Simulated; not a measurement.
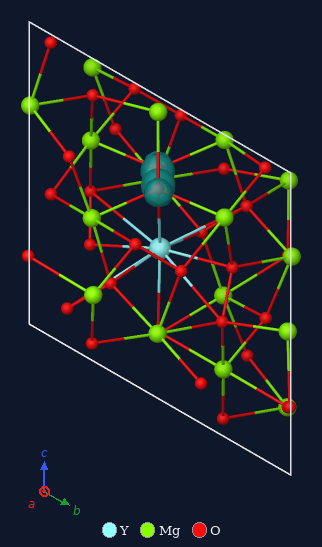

*Y on a magnesium site in MgO2 (48-site supercell, relaxed). Density of the Kohn–Sham states between −0.80 and −0.70 eV from the Fermi level (set midway between the highest filled and lowest empty level), scaled to one electron: teal surface at 0.2 1/Å³, in the supercell (defect at the centre) seen along the a axis.*

Host space group Pa-3; k mesh 2×2×2, Gaussian smearing of 0.05 eV; spin-polarised. The Y atom has relaxed 0.3 Å away from where it was put; distances are from its end position. The host cell comes from a database of computed structures, not from a measurement. Periodic copies of the defect are only 8.4 Å apart, so its states may overlap. The defect started at one place with small seeded moments; other sites and spin states weren't tried.

These are results of DFT PBE, scalar-relativistic, plane waves, PAW, not measurements.

The plotted fields are those of the smooth pseudo-waves, so they aren't physical inside the PAW spheres.

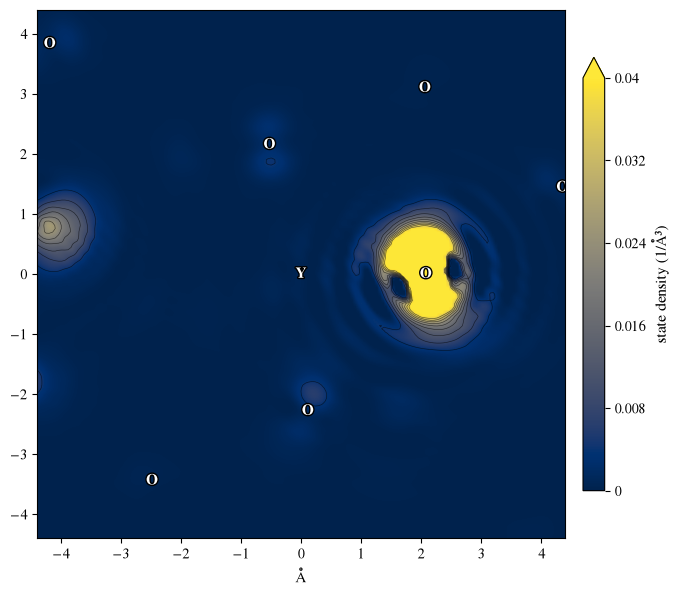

Second picture: a map on a plane through the defect site (centre) and two of its neighbours; periodic copies of the defect may show near the edges.

Question: Is this a localised defect state, and where does it sit?

Answer: The state is localised: about 75 % of it stands above the even share that like atoms far from the site hold, and about 45 % lies on the seven atoms within 2.4 Å of the site, out of 48. The largest shares are on one O atom 2.1 Å from the site (40 %), one O atom 2.6 Å from the site (40 %) and one O atom 4.0 Å from the site (under 10 %).
- Shares are sums over atomic cells sized by the Bader volumes.
- Projected on a minimal set of atomic orbitals, a measure other than the cells, its character is O 2p (over 95 %).
- The window holds 1 spin-orbital, filled, all of one spin.
- The perfect supercell's gap on this k mesh is 4.0 eV (semilocal functionals narrow gaps, and a coarse mesh can miss the band edges).

Run times: 39 s (state densities), 2.9 s (perfect supercell) and 110 s (neutral defect), on 4 threads of Intel(R) Xeon(R) 6975P-C (Granite Rapids), with other jobs on the host.
